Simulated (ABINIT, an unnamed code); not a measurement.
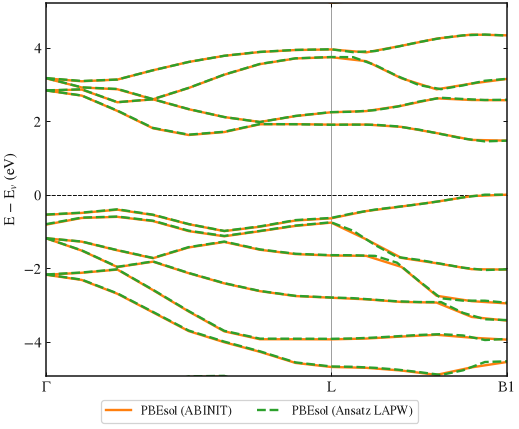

Band structures of MoSe₂, space group R3m, 3 atoms in the primitive cell (a = 3.320 Å, c = 20.579 Å (hexagonal axes)), by two programs with one functional on the same cell. Each is counted from its own valence-band top.

Q: What changes from one program to the other?

A: The gap hardly changes: PBEsol (ABINIT) gives a gap of 1.47 eV along the path and PBEsol (unnamed-code LAPW) gives a gap of 1.45 eV along the path.

Settings. PBEsol (ABINIT): JTH PAW PBE v2.0, no spin polarisation, no spin-orbit coupling, 9×9×9 k mesh, 408 eV cutoff, Fermi-Dirac smearing of 0.05 eV (ABINIT). PBEsol (unnamed-code LAPW): all-electron LAPW, no spin polarisation, no spin-orbit coupling, 9×9×9 k mesh, Fermi-Dirac smearing of 0.05 eV (unnamed code).

Points of the k mesh that the path doesn't sample narrow the gap to 1.17 eV (PBEsol (unnamed-code LAPW)) and 1.17 eV (PBEsol (ABINIT)). In reduced coordinates of the cell that was run, L is (0.5, 0, 0) and B1 is (0.5, 0.18, −0.18). Spin-orbit coupling is left out, which matters for Mo and Se. LDA, GGA and most meta-GGA functionals understate gaps. PBEsol (ABINIT): the PAW data sets were made with another functional.

Wall time with 3 atoms in the input: PBEsol band structure in the unnamed code, 51 s on 2 threads of Intel Xeon 6975P-C (Granite Rapids). The times give a sense of scale. The hosts were shared, so the times are rough. The unnamed code was a development build.
